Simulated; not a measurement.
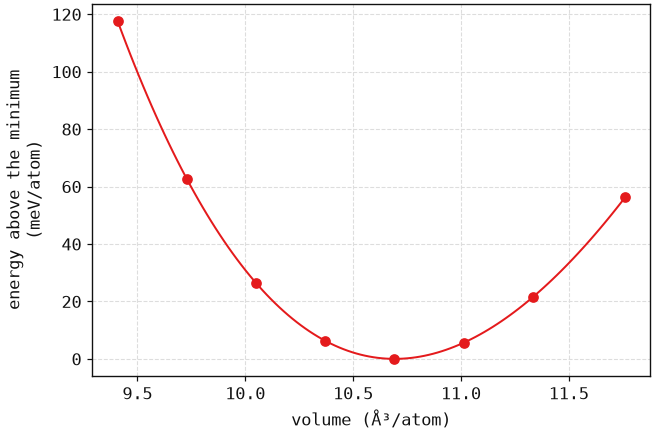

Plotted: energy above the minimum against volume.

How it was computed, with an electronic-structure code: third-order Birch-Murnaghan fit to density functional energies at scaled volumes of the given relaxed cell, shape and atoms relaxed at each volume (as far as symmetry leaves them free); energies count from the fitted minimum; plane waves with PAW datasets, Γ-centred k mesh. Level: PBEsol, no spin polarisation.

For which of these solids was it computed?
A. Al₃GaN₄, Pm (No. 6)
B. Ru, P6_3/mmc (No. 194)
C. InAs, F-43m (No. 216)
D. Sn, Fd-3m (No. 227)

A, Al₃GaN₄: energy above the minimum from 0.0 meV/atom to 117.6 meV/atom, V0 10.69 Å³/atom, B0 198 GPa. The others give: Sn, energy above the minimum from 0.0 meV/atom to 83.3 meV/atom, V0 34.97 Å³/atom, B0 41.3 GPa; Ru, energy above the minimum from 0.0 meV/atom to 264.7 meV/atom, V0 13.32 Å³/atom, B0 346 GPa; InAs, energy above the minimum from 0.0 meV/atom to 89.3 meV/atom, V0 28.19 Å³/atom, B0 55.6 GPa.

For InAs, limits of the calculation: a crossing between the sampled k points may be missed; the gap is small or closes, and spin-orbit coupling could change it.

For Ru, limits of the calculation: far from the equilibrium volume.

For Sn, limits of the calculation: the gap is small or closes, and spin-orbit coupling could change it.

Wall times, where recorded: PBEsol single point (14 runs, 2 atoms), 2.8 to 7.6 s each on one thread; PBEsol cell relaxation (4 runs, 2 to 8 atoms), 7.9 to 26 s each on 1 to 4 threads; PBEsol fixed-volume relaxation (14 runs, 2 to 8 atoms), 27 to 44 s each on 1 to 2 threads. They ran on various AMD EPYC, Arm Neoverse and Intel Xeon processors. This isn't a like-for-like benchmark. The hosts were shared, and the program was a development build.
